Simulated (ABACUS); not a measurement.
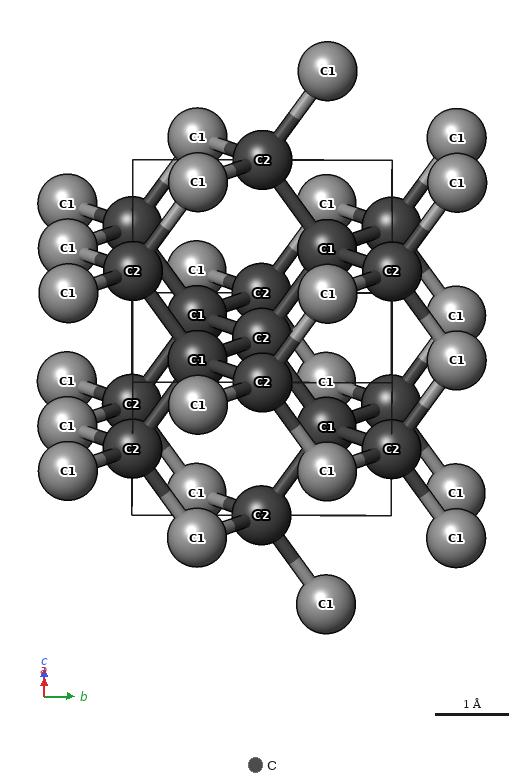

Fig. 1: The structure (ball-and-stick view of the cell 4 times as large as that of the calculation, set on its symmetry axes, seen at an oblique angle; neighbours outside the cell are drawn fainter; atoms are numbered from 1 in the order of the input). An atom can appear more than once, as a periodic image.

## Single-point calculation at one volume of an equation of state, with input and output: C

C (Fd-3m, 2 atoms in the cell), computed with Kohn-Sham DFT of a periodic cell, PBEsol, PseudoDojo NC SR 0.4.1 PBEsol standard, no spin polarisation (ABACUS 3.10.1).

The structure derives from an entry of the Crystallography Open Database. It belongs to a series of runs on one base structure; here: volume scaled by 1.02.

### Output
```
ABACUS v3.10.1

               Atomic-orbital Based Ab-initio Computation at UStc

 ------------------------------------------------------------------------------------

 READING GENERAL INFORMATION
                           global_out_dir = OUT.C/
                           global_in_card = INPUT
                               pseudo_dir = ./
                              orbital_dir =
                                    DSIZE = 4
                                    GSIZE = 1

 READING UNITCELL INFORMATION
                                    ntype = 1
                  lattice constant (Bohr) = 1.88973
              lattice constant (Angstrom) = 1

 READING ATOM TYPE 1
                               atom label = C
                      L=0, number of zeta = 1
                      L=1, number of zeta = 1
                      L=2, number of zeta = 1
             number of atom for this type = 2

                        TOTAL ATOM NUMBER = 2
DIRECT COORDINATES
    atom                   x                   y                   z     mag                  vx                  vy                  vz
taud_C1            0.7500000000        0.7500000000        0.7500000000  0.0000        0.0000000000        0.0000000000        0.0000000000
taud_C2            0.5000000000        0.5000000000        0.5000000000  0.0000        0.0000000000        0.0000000000        0.0000000000

                          Volume (Bohr^3) = 78.082
                             Volume (A^3) = 11.5706

 Lattice vectors: (Cartesian coordinate: in unit of a_0)
                   +0            +1.79518            +1.79518
             +1.79518                  +0            +1.79518
             +1.79518            +1.79518                  +0
 Reciprocal vectors: (Cartesian coordinate: in unit of 2 pi/a_0)
            -0.278523           +0.278523           +0.278523
            +0.278523           -0.278523           +0.278523
            +0.278523           +0.278523           -0.278523
 The esolver type has been set to : ksdft_pw

                PAO radial cut off (Bohr) = 7

 Read in pseudopotential file is C.upf
                     pseudopotential type = NC
          exchange-correlation functional = PBESOL
                 nonlocal core correction = 1
                        valence electrons = 4
                                     lmax = 1
                           number of zeta = 2
                     number of projectors = 4
                           L of projector = 0
                           L of projector = 0
                           L of projector = 1
                           L of projector = 1
     initial pseudo atomic orbital number = 8

 SETUP THE ELECTRONS NUMBER
             electron number of element C = 4
       total electron number of element C = 8
            AUTOSET number of electrons:  = 8
                           occupied bands = 4
                                   NBANDS = 8
                                   NLOCAL = 18

 SETUP THE PLANE WAVE BASIS
 energy cutoff for charge/potential (unit:Ry) = 328
            fft grid for charge/potential = [ 27, 27, 27 ]
                        fft grid division = [ 1, 1, 1 ]
        big fft grid for charge/potential = [ 27, 27, 27 ]
                                     nbxx = 19683
                                     nrxx = 19683

 SETUP PLANE WAVES FOR CHARGE/POTENTIAL
                    number of plane waves = 7799
                         number of sticks = 511

 PARALLEL PW FOR CHARGE/POTENTIAL
     PROC   COLUMNS(POT)             PW
        1            511           7799
 --------------- sum -------------------
        1            511           7799
                            number of |g| = 129
                                  max |g| = 29.4011
                                  min |g| = 0

----------- Double Check Mixing Parameters Begin ------------
mixing_type: broyden
mixing_beta: 0.7
mixing_gg0: 1
mixing_gg0_min: 0.1
mixing_ndim: 8
----------- Double Check Mixing Parameters End ------------

 LATTICE VECTORS: (CARTESIAN COORDINATE: IN UNIT OF A0)
                   +0            +1.79518            +1.79518
             +1.79518                  +0            +1.79518
             +1.79518            +1.79518                  +0
                       right hand lattice = 1
                                   NORM_A = 2.53877
                                   NORM_B = 2.53877
                                   NORM_C = 2.53877
                           ALPHA (DEGREE) = 60
                           BETA  (DEGREE) = 60
                           GAMMA (DEGREE) = 60

 The lattice vectors have been changed (STRU_SIMPLE.cif)

(for optimal symmetric configuration:)
                             BRAVAIS TYPE = 3
                     BRAVAIS LATTICE NAME = 03. Cubic F (face-centered)
                                    ibrav = 3
                                    IBRAV = 3
                                  BRAVAIS = FACE CENTERED CUBIC
                       LATTICE CONSTANT A = 3.59036
Original cell was already a primitive cell.
                        ROTATION MATRICES = 48
              PURE POINT GROUP OPERATIONS = 24
                   SPACE GROUP OPERATIONS = 48
                                       C2 = 3
                                       C3 = 8
                                       C4 = 0
                                       C6 = 0
                                       S1 = 6
                                       S3 = 0
                                       S4 = 6
                                       S6 = 0
                              POINT GROUP = T_d
               POINT GROUP IN SPACE GROUP = O_h

 SETUP K-POINTS
                                    nspin = 1
                   Input type of k points = Monkhorst-Pack(Gamma)
                                   nkstot = 2197
                       right hand lattice = 1
(for reciprocal lattice: )
                             BRAVAIS TYPE = 2
                     BRAVAIS LATTICE NAME = 02. Cubic I (body-centered)
                                    ibrav = 2
                       right hand lattice = 1
(for k-lattice: )
                             BRAVAIS TYPE = 2
                     BRAVAIS LATTICE NAME = 02. Cubic I (body-centered)
                                    ibrav = 2
                       right hand lattice = 1
                        ROTATION MATRICES = 48
                               nkstot_ibz = 84
K-POINTS REDUCTION ACCORDING TO SYMMETRY
     IBZ    DIRECT_X    DIRECT_Y    DIRECT_Z  WEIGHT  ibz2bz
       1  0.00000000  0.00000000  0.00000000  0.0005       0
       2  0.07692308  0.07692308  0.07692308  0.0036       1
       3  0.15384615  0.15384615  0.15384615  0.0036       2
       4  0.23076923  0.23076923  0.23076923  0.0036       3
       5  0.30769231  0.30769231  0.30769231  0.0036       4
       6  0.38461538  0.38461538  0.38461538  0.0036       5
       7  0.46153846  0.46153846  0.46153846  0.0036       6
       8  0.07692308  0.07692308  0.00000000  0.0027      14
       9  0.15384615  0.15384615  0.07692308  0.0109      15
      10  0.23076923  0.23076923  0.15384615  0.0109      16
      11  0.30769231  0.23076923  0.30769231  0.0109      17
      12  0.38461538  0.38461538  0.30769231  0.0109      18
      13  0.46153846  0.46153846  0.38461538  0.0109      19
      14  0.46153846  0.46153846 -0.46153846  0.0109      20
      15  0.46153846  0.38461538  0.38461538  0.0109      21
      16  0.38461538  0.30769231  0.30769231  0.0109      22
      17  0.30769231  0.23076923  0.23076923  0.0109      23
      18  0.23076923  0.15384615  0.15384615  0.0109      24
      19  0.15384615  0.07692308  0.07692308  0.0055      25
      20  0.15384615  0.15384615  0.00000000  0.0027      28
      21  0.23076923  0.23076923  0.07692308  0.0109      29
      22  0.30769231  0.15384615  0.30769231  0.0109      30
      23  0.38461538  0.38461538  0.23076923  0.0109      31
      24  0.46153846  0.46153846  0.30769231  0.0109      32
      25 -0.38461538  0.46153846  0.46153846  0.0109      33
      26  0.38461538  0.38461538 -0.46153846  0.0109      34
      27  0.46153846  0.30769231  0.30769231  0.0109      35
      28  0.38461538  0.23076923  0.23076923  0.0109      36
      29  0.30769231  0.15384615  0.15384615  0.0055      37
      30  0.23076923  0.23076923  0.00000000  0.0027      42
[... 54 further k points ...]

                               nkstot now = 84
[... K-POINTS DIRECT COORDINATES: 84 rows ...]

           k-point number in this process = 21
       minimum distributed K point number = 21
[... stars of the k points ...]

[... K-POINTS CARTESIAN COORDINATES: 21 rows ...]

[... K-POINTS DIRECT COORDINATES: 21 rows ...]

 SETUP PLANE WAVES FOR WAVE FUNCTIONS
     energy cutoff for wavefunc (unit:Ry) = 82
              fft grid for wave functions = [ 27, 27, 27 ]
                    number of plane waves = 1459
                         number of sticks = 163

 PARALLEL PW FOR WAVE FUNCTIONS
     PROC   COLUMNS(POT)             PW
        1            163           1459
 --------------- sum -------------------
        1            163           1459

 SETUP NONLOCAL PSEUDOPOTENTIALS IN PLANE WAVE BASIS
 C non-local projectors:
 projector 1 L=0
 projector 2 L=0
 projector 3 L=1
 projector 4 L=1
      TOTAL NUMBER OF NONLOCAL PROJECTORS = 16

 Init Non-Local PseudoPotential table :
 Init Non-Local-Pseudopotential done.

                                     npwx = 986

 Make real space PAO into reciprocal space.
       max mesh points in Pseudopotential = 701
     dq(describe PAO in reciprocal space) = 0.01
                                    max q = 1091

 number of pseudo atomic orbitals for C is 2
WARNING: norm of atomic wavefunction # 1 of atomic type C is 0.999989, renormalized
WARNING: norm of atomic wavefunction # 2 of atomic type C is 0.999526, renormalized

 -------------------------------------------
 SELF-CONSISTENT
 -------------------------------------------
                                 init_chg = atomic

 PW ALGORITHM --------------- ION=   1  ELEC=   1--------------------------------

 Density error is 0.111545001212
                          Error Threshold = 0.01
----------------------------------------------------------
     Energy           Rydberg                 eV
----------------------------------------------------------
 E_KohnSham     -24.0086973955       -326.6550861371
 E_Harris       -23.5586263662       -320.5315556331
 E_Fermi        1.0334271161         14.0604972462
----------------------------------------------------------

 PW ALGORITHM --------------- ION=   1  ELEC=   2--------------------------------

 Density error is 0.0042397354039
                          Error Threshold = 0.00139431251515
----------------------------------------------------------
     Energy           Rydberg                 eV
----------------------------------------------------------
 E_KohnSham     -24.0151914058       -326.7434416798
 E_Harris       -23.9175451069       -325.4148956263
 E_Fermi        1.1067915678         15.0586718200
----------------------------------------------------------

 PW ALGORITHM --------------- ION=   1  ELEC=   3--------------------------------

 Density error is 8.92146415497e-05
                          Error Threshold = 5.29966925487e-05
----------------------------------------------------------
     Energy           Rydberg                 eV
----------------------------------------------------------
 E_KohnSham     -24.0158194841       -326.7519871233
 E_Harris       -24.0148333434       -326.7385699905
 E_Fermi        1.1222369705         15.2688173057
----------------------------------------------------------

 PW ALGORITHM --------------- ION=   1  ELEC=   4--------------------------------

 Density error is 6.23248133593e-06
                          Error Threshold = 1.11518301937e-06
----------------------------------------------------------
     Energy           Rydberg                 eV
----------------------------------------------------------
 E_KohnSham     -24.0158253544       -326.7520669924
 E_Harris       -24.0134913221       -326.7203108544
 E_Fermi        1.1212583666         15.2555027161
----------------------------------------------------------

 PW ALGORITHM --------------- ION=   1  ELEC=   5--------------------------------

 Density error is 3.19050656889e-08
                          Error Threshold = 7.79060166991e-08
----------------------------------------------------------
     Energy           Rydberg                 eV
----------------------------------------------------------
 E_KohnSham     -24.0158261085       -326.7520772523
 E_Harris       -24.0157119004       -326.7505233717
 E_Fermi        1.1218186109         15.2631252310
----------------------------------------------------------

 PW ALGORITHM --------------- ION=   1  ELEC=   6--------------------------------

 Density error is 6.98462541581e-09
                          Error Threshold = 3.98813321111e-10
----------------------------------------------------------
     Energy           Rydberg                 eV
----------------------------------------------------------
 E_KohnSham     -24.0158261266       -326.7520774989
 E_KS(sigma->0) -24.0158261266       -326.7520774989
 E_Harris       -24.0159353469       -326.7535635174
 E_band         2.4122112168         32.8198173277
 E_one_elec     8.0566379568         109.6161829356
 E_Hartree      1.9154731247         26.0613488612
 E_xc           -8.5815081050        -116.7574076613
 E_Ewald        -25.4064291030       -345.6722016343
 E_entropy(-TS) -0.0000000000        -0.0000000000
 E_descf        0.0000000000         0.0000000000
 E_exx          0.0000000000         0.0000000000
 E_Fermi        1.1218566311         15.2636425216
----------------------------------------------------------

 charge density convergence is achieved
 final etot is -326.7520775 eV
 EFERMI = 15.263642522 eV

 STATE ENERGY(eV) AND OCCUPATIONS    NSPIN == 1
 1/21 kpoint (Cartesian) = 0.0000 0.0000 0.0000 (941 pws)
       1       -8.28162    0.000910332
       2        13.0032    0.000910332
       3        13.0032    0.000910332
       4        13.0032    0.000910332
       5        18.5117    5.58281e-32
       6        18.5117    5.58281e-32
       7        18.5117    5.58281e-32
       8        25.9041        0.00000

 2/21 kpoint (Cartesian) = 0.021425 0.021425 0.021425 (950 pws)
       1       -8.11955     0.00728266
       2        11.9451     0.00728266
       3        12.7270     0.00728266
       4        12.7270     0.00728266
       5        18.8718    3.32778e-34
       6        18.8718    3.32778e-34
       7        19.1248    2.11118e-36
       8        26.0491        0.00000

 3/21 kpoint (Cartesian) = 0.042850 0.042850 0.042850 (962 pws)
       1       -7.63497     0.00728266
       2        9.69296     0.00728266
       3        12.1041     0.00728266
       4        12.1041     0.00728266
       5        19.6874    2.73979e-41
       6        19.6874    2.73979e-41
       7        20.1124    5.58318e-45
       8        26.4707        0.00000

 4/21 kpoint (Cartesian) = 0.064275 0.064275 0.064275 (965 pws)
       1       -6.83353     0.00728266
       2        7.11254     0.00728266
       3        11.4293     0.00728266
       4        11.4293     0.00728266
       5        20.5121    1.88142e-48
       6        20.5121    1.88142e-48
       7        20.8310    3.19837e-51
       8        27.0847        0.00000

 5/21 kpoint (Cartesian) = 0.085700 0.085700 0.085700 (974 pws)
       1       -5.72848     0.00728266
       2        4.53268     0.00728266
       3        10.8590     0.00728266
       4        10.8590     0.00728266
       5        21.0570    3.48513e-53
       6        21.0570    3.48513e-53
       7        21.2569    6.39427e-55
       8        27.7040        0.00000

 6/21 kpoint (Cartesian) = 0.10712 0.10712 0.10712 (984 pws)
       1       -4.35679     0.00728266
       2        2.12535     0.00728266
       3        10.4589     0.00728266
       4        10.4589     0.00728266
       5        21.2885    3.39673e-55
       6        21.2885    3.39673e-55
       7        21.4886    6.21052e-57
       8        28.1261        0.00000

[... levels at 15 further k points ...]

------------------------------------------------------------------------------------------
 TOTAL-FORCE (eV/Angstrom)
------------------------------------------------------------------------------------------
                        C1         0.0000000000         0.0000000000         0.0000000000
                        C2         0.0000000000         0.0000000000         0.0000000000
------------------------------------------------------------------------------------------

----------------------------------------------------------------
 TOTAL-STRESS (KBAR)
----------------------------------------------------------------
      -116.3334684783        -0.0000000000         0.0000000000
         0.0000000000      -116.3334684783        -0.0000000000
         0.0000000000        -0.0000000000      -116.3334684783
----------------------------------------------------------------
 TOTAL-PRESSURE: -116.333468 KBAR

 --------------------------------------------
 !FINAL_ETOT_IS -326.7520774988557264 eV
 --------------------------------------------
```

### Standard output
```
ABACUS v3.10.1

Local thread limit: 96
               Atomic-orbital Based Ab-initio Computation at UStc

 UNIFORM GRID DIM        : 27 * 27 * 27
 UNIFORM GRID DIM(BIG)   : 27 * 27 * 27
 ---------------------------------------------------------
 Self-consistent calculations for electrons
 ---------------------------------------------------------
 SPIN    KPOINTS         PROCESSORS  THREADS
 1       84              4           4
 ---------------------------------------------------------
 Use plane wave basis
 ---------------------------------------------------------
 ELEMENT NATOM       XC
 C       2
 ---------------------------------------------------------
 Initial plane wave basis and FFT box
 ---------------------------------------------------------
 -------------------------------------------
 SELF-CONSISTENT :
 -------------------------------------------
 START CHARGE      : atomic
 ITER       ETOT/eV          EDIFF/eV         DRHO     TIME/s
 DA1     -3.26655086e+02   0.00000000e+00   1.1155e-01   0.22
 DA2     -3.26743442e+02  -8.83555428e-02   4.2397e-03   0.17
 DA3     -3.26751987e+02  -8.54544348e-03   8.9215e-05   0.18
 DA4     -3.26752067e+02  -7.98691056e-05   6.2325e-06   0.16
 DA5     -3.26752077e+02  -1.02598311e-05   3.1905e-08   0.16
 DA6     -3.26752077e+02  -2.46588584e-07   6.9846e-09   0.22
----------------------------------------------------------------
 TOTAL-STRESS (KBAR)
----------------------------------------------------------------
      -116.3334684783        -0.0000000000         0.0000000000
         0.0000000000      -116.3334684783        -0.0000000000
         0.0000000000        -0.0000000000      -116.3334684783
----------------------------------------------------------------
 TOTAL-PRESSURE: -116.333468 KBAR
```

The run was set up as follows.

### The input
```
INPUT_PARAMETERS
suffix              C
calculation         scf
basis_type          pw
pseudo_dir          ./
symmetry            1
dft_functional      pbesol
ecutwfc             82
pseudo_rcut         7
nspin               1
nbands              8
ks_solver           dav
smearing_method     fd
smearing_sigma      0.00367493
scf_thr             1e-08
scf_nmax            100
mixing_type         broyden
mixing_beta         0.7
cal_force           1
cal_stress          1
kpar                4
```

### File STRU
```
ATOMIC_SPECIES
C 12.0110 C.upf

LATTICE_CONSTANT
1.8897261246

LATTICE_VECTORS
0.0000000000 1.7951807415 1.7951807415
1.7951807415 0.0000000000 1.7951807415
1.7951807415 1.7951807415 0.0000000000

ATOMIC_POSITIONS
Direct

C
0.0
2
0.7500000000 0.7500000000 0.7500000000 1 1 1
0.5000000000 0.5000000000 0.5000000000 1 1 1
```

### File KPT
```
K_POINTS
0
Gamma
13 13 13 0 0 0
```

Launch command:
```bash
OMP_NUM_THREADS=1 mpirun -np 4 abacus > log
```

### Key numbers

```tsv
quantity	value
outcome	converged
space group (tolerance 0.01 Å)	Fd-3m (227)
electrons treated	8
free energy	−326.7521 eV
Fermi energy	15.264 eV
gap on the k-point mesh	4.01 eV
pressure	−11.63 GPa
largest force (length of the vector)	under 0.001 eV/Å
hardware	4 threads of Intel Xeon (Granite Rapids), 32 GiB of memory available, shared host
wall time	1.7 s (CPU time 5.6 s)
peak memory	0.2 GiB
```

The cell is under a tension of 11.6 GPa at this level, so it is not at its volume of zero pressure.
